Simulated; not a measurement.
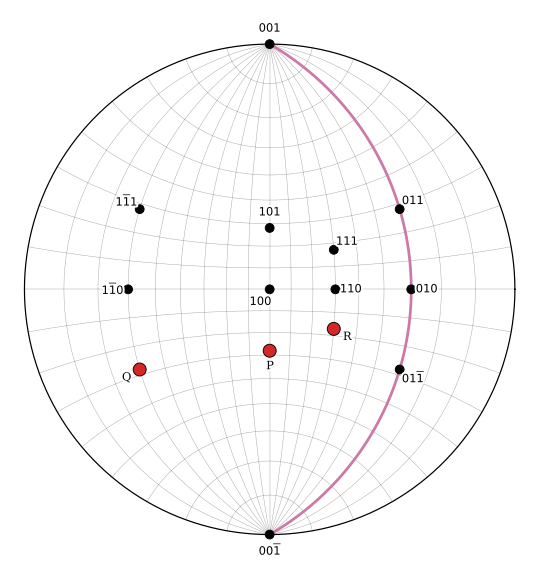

Crystal: Ir, the end point of a relaxation with DFT PBEsol, scalar-relativistic, plane waves, PAW. Stereographic projection of plane normals (upper hemisphere) centred on (1 0 0). All values are computed from the atomic coordinates in the standard setting (tolerance 0.002 Å).

a = 2.719 Å, b = 2.719 Å, c = 4.408 Å, α = 90.00°, β = 90.00°, γ = 120.00°.

> Index the poles marked P, Q, R.

P is (1 0 −1), in four indices (1 0 −1 −1), 28.1° from the centre; Q is (1 −1 −1), in four indices (1 −1 0 −1), 63.8° from the centre; R is (1 1 −1), in four indices (1 1 −2 −1), 34.2° from the centre.

> Which zone does the coloured great circle trace?

The zone [1 0 0]: its poles satisfy h = 0.

> What is the angle between the normals of (0 0 −1) and (1 1 0), and what are their d_hkl = 1/|g|?

90.0°; d = 4.408 Å and 1.359 Å.

A run of the PBEsol cell relaxation behind this (2 atoms in its input) needed 33 s on one thread of Intel Xeon Platinum 8488C (Sapphire Rapids), with a peak memory of 0.44 GiB. The host was shared, and the program was a development build.
